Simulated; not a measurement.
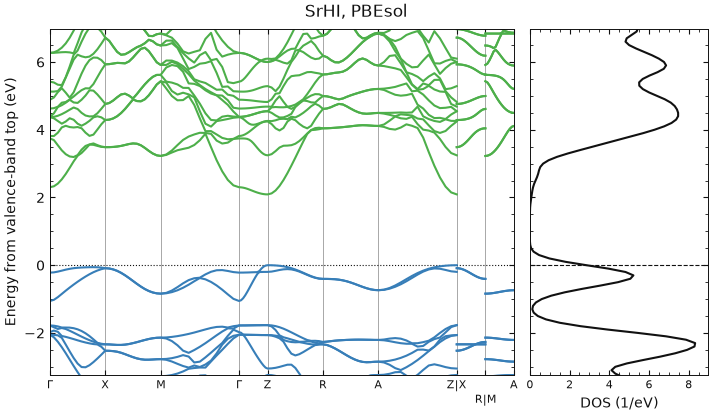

Band structure and density of states. Energies are counted from the top of the valence band. The DOS curve is built from the levels of the k mesh with Gaussians 0.55 eV wide, which also blur the band edges; ripples of that width can come from the mesh.

### Which Bravais lattice do the labels of the path belong to?

A primitive tetragonal lattice: the path Γ–X–M–Γ–Z–R–A–Z|X–R|M–A runs through the special points of its Brillouin zone.

Calculation on SrHI, space group P4/nmm, 6 atoms in the cell; a = 4.371 Å, c = 8.450 Å (tetragonal axes).

PBEsol, built-in PAW, no spin polarisation, no spin-orbit coupling, 6×6×3 k mesh, 420 eV cutoff, Fermi-Dirac smearing of 0.05 eV.

### Metal, semiconductor or insulator, and what is the gap?

The bands leave a gap. The gap along this path is 2.09 eV and direct: both edges lie at Z. At X the top valence band lies only 0.09 eV lower.

### How many bands meet at the valence-band top?

The top valence level at Z is a single band, not degenerate (spin aside). The next level lies only 0.20 eV lower.

### Where is the tallest peak of the filled states in the window?

Within the window shown, the tallest peak of the filled states lies 2.3 eV under the valence-band top, at about 8.3 states per eV and cell.

### What are the direct gaps at Z, Γ and R?

The direct gaps are 2.09 eV at Z, 2.52 eV at Γ and 4.45 eV at R.

Spin-orbit coupling is left out, which matters for I. The PAW data sets were made with another functional. LDA, GGA and most meta-GGA functionals understate gaps.

The PBEsol band structure behind this (6 atoms in its input) took 16 s on 2 threads of Arm Neoverse V2. Command: `dft run input.yaml --threads 2 --pin off --max-ram 5632MiB --backend cpu --events-out ev --progress --plain --runs-dir out`. The host was shared, so the time is rough. The program was a development build.
